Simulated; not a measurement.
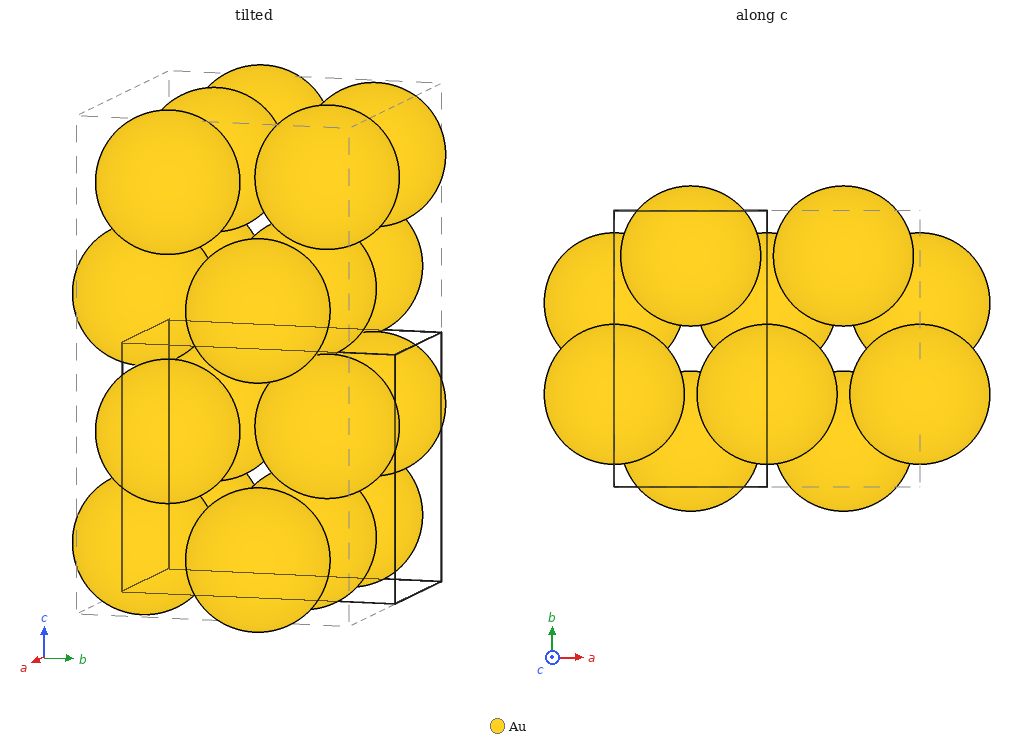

The figure gives a space-filling picture of the atoms, viewed slightly off an axis and along the c axis. The drawing covers 2×1×2 cells, and the solid lines enclose one conventional unit cell.

Au, space group Cmcm (No. 63), a = 2.94 Å, b = 5.32 Å, c = 4.70 Å, α = 90.00°, β = 90.00°, γ = 90.00°.

Computational set-up: unnamed code, DFT PBEsol, scalar-relativistic, plane waves, PAW, a basis cut at 420 eV, k-points about 0.13 Å⁻¹ apart, Gaussian smearing of 0.15 eV, no spin polarisation.

Does it come out as a metal, or with a gap?

No gap: in this calculation bands cross the Fermi level.

How far is the cell from zero pressure?

The computed pressure is -9.7 GPa (stretched: it would shrink). The stress isn't hydrostatic: its largest component is 11.4 GPa in size.

Origin of the cell: a structure listed in the Materials Project. The cell was then strained or its atoms displaced on purpose. It was run through an electronic-structure code as a DFT input.

At this level of theory the run's own cell isn't at rest (stretched, at -10 GPa), so its distances can differ from those at equilibrium, the more so the softer the solid.

Time and hardware: the PBEsol single point behind this (2 atoms in its input) took 14 s on one thread of Intel Xeon 6975P-C (Granite Rapids), with a peak memory of 0.69 GiB. The command was `dft run input.yaml --threads 1 --pin off --max-ram 2560MiB --backend cpu --events-out ev --progress --plain --runs-dir out`. The host was shared, and the program was a development build.
